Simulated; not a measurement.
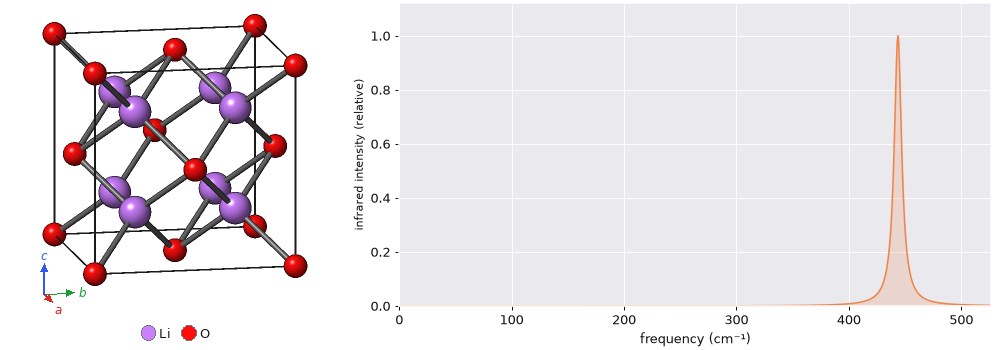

Plotted: infrared spectrum of the zone-centre phonons for Li₂O, space group Fm-3m (No. 225). Lines are broadened by Lorentzians of 8 cm⁻¹ full width; the spectrum is scaled to its strongest line. These are zero-field (TO) frequencies; inactive modes don't show. The conventional cell is drawn beside the plot.

Structure:
```
Li O
1.0
     0.00000    2.28993    2.28993
     2.28993    0.00000    2.28993
     2.28993    2.28993    0.00000
Li O
2 1
Direct
  0.25000 0.25000 0.25000
  0.75000 0.75000 0.75000
  0.00000 0.00000 0.00000
```

How it was computed, with an electronic-structure code: infrared-active and silent optical phonons at the zone centre of an insulator with atoms at rest in the given cell, intensity summed over the level, zero macroscopic field, imaginary frequencies are negative; PAW. Level: PBEsol, no spin polarisation.

```csv
setting,value
wave cutoff,420 eV
k mesh,8×8×8
occupations,fixed
pressure,0 GPa
```

### Which are the strongest infrared lines?

The strongest infrared line is at 443.6 cm⁻¹, the only infrared-active level.

The computed values:

| frequency (cm⁻¹) | degeneracy | infrared ((D/Å)²/amu) |
| --- | --- | --- |
| 443.6 | 3 | 30 |
| 535.0 | 3 | 0 |

Timing: the PBEsol phonon run behind this needed 9.7 s on one thread of Arm Neoverse V1, with a peak memory of 0.37 GiB. Command: `dft run input.yaml --threads 1 --pin off --max-ram 4096MiB --backend cpu --events-out ev --progress --plain --runs-dir out`. The host was shared with other jobs. The program was a development build.
